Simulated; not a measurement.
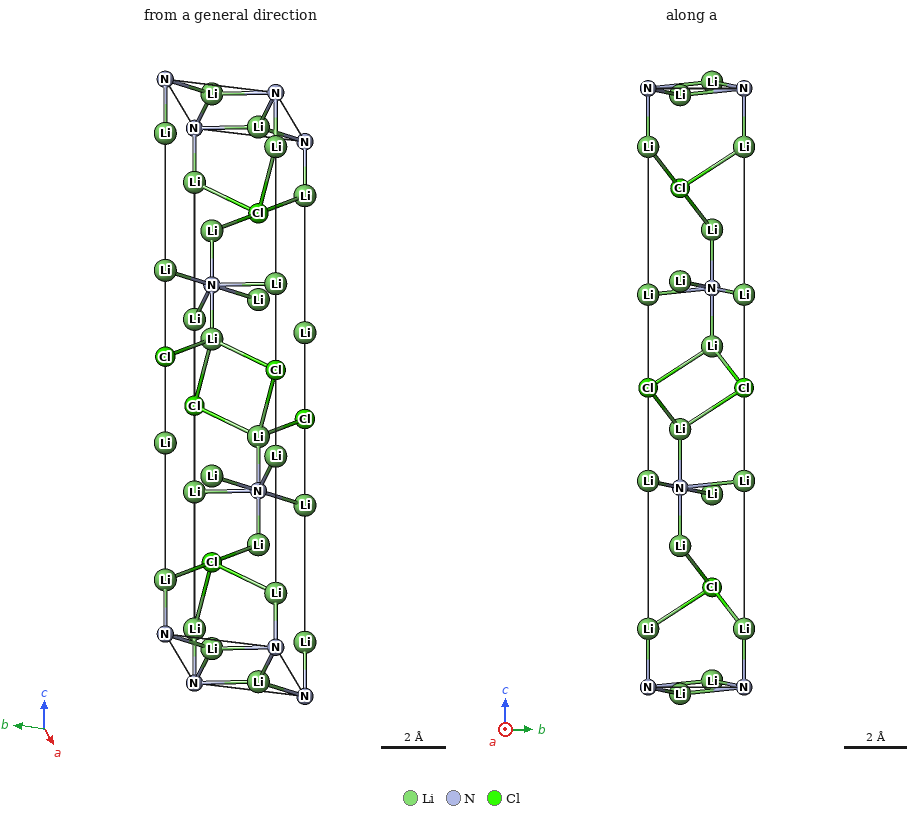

Structure drawing (ball-and-stick), viewed from a general direction and along the a axis. The lines enclose the conventional unit cell; boundary atoms appear with their images.

The lattice constants are a = 3.62 Å, b = 3.62 Å, c = 19.58 Å, α = 90.00°, β = 90.00°, γ = 120.00°.

Question: Work out the formula from the picture.

Answer: Li4NCl. The cell holds 12 Li, 3 N, 3 Cl, counting shared atoms by their share.

Question: Lattice type?

Answer: Rhombohedral (trigonal R) lattice; the crystal system is trigonal.

Question: Identify the space group.

Answer: R-3m (No. 166), with Li on 6c, Li on 6c, N on 3a and Cl on 3b.

Starting structure: a structure listed in the Materials Project. Earlier steps of the study may have refined or changed the cell and positions. The program was used for an electronic-structure calculation on it.

Time and hardware: the PBE single point behind this (18 atoms in its input) took 1.6 s of wall time on 4 threads (processor not recorded). The program was a development build.
